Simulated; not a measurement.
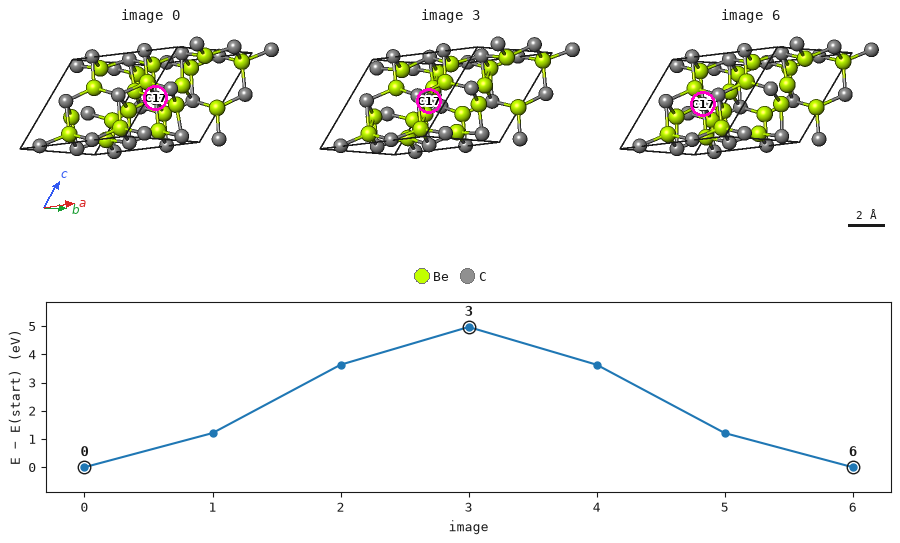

A nudged-elastic-band calculation for a defect cell of composition Be₁₆C₇ (cell charge +4) with a C vacancy (23 atoms in the cell). Images are numbered from 0 (start) to 6 (end). Style: ball-and-stick. Shown: the reduced simulation cell (origin moved), from a free direction. The moving atom is ringed, with any periodic copies. Lengths and directions refer to the drawn axes. Bonds to atoms that aren't drawn are left out.

Method: DFT PBE, scalar-relativistic, plane waves, PAW. Run with plane-wave cutoff 420 eV; k-point mesh 4 × 4 × 4; Gaussian smearing 0.05 eV; 5 movable images; no climbing image; force threshold 0.05 eV/Å; iteration limit 60.

### What happens along the path, and what is the barrier?

It is a vacancy jump: a nearby atom moves into the empty site and leaves its own site empty. A C atom travels furthest, 3.06 Å from end to end, along −a, on a straight line. At the highest image its nearest neighbour (Be) is 1.58 Å away, against 1.82 Å at the start, and the surrounding atoms stand up to 0.39 Å off the mean of their end positions. The two ends have the same energy, and the highest point, image 3, lies 4.97 eV above the start. The band converged in 6 iterations. The largest component of the band force went from 27 to 0.022 eV/Å. No image climbed, so unless symmetry puts the highest image on the saddle point, the true maximum along this path can be higher.

Limits of the set-up: the periodic images lie only 6.1 Å apart, so the values are limited by the cell's size; the cell is charged, on a uniform background, and energies carry no finite-size correction.

The PBE path search behind this (23 atoms in its input) took 5.3 min (wall time) on 4 threads of Arm Neoverse V1, with a peak memory of 1.7 GiB. Command: `dft run input.yaml --threads 4 --pin off --max-ram 9216MiB --backend cpu --events-out ev --progress --plain --runs-dir out`. The host was shared, so the time is rough. The program was a development build.
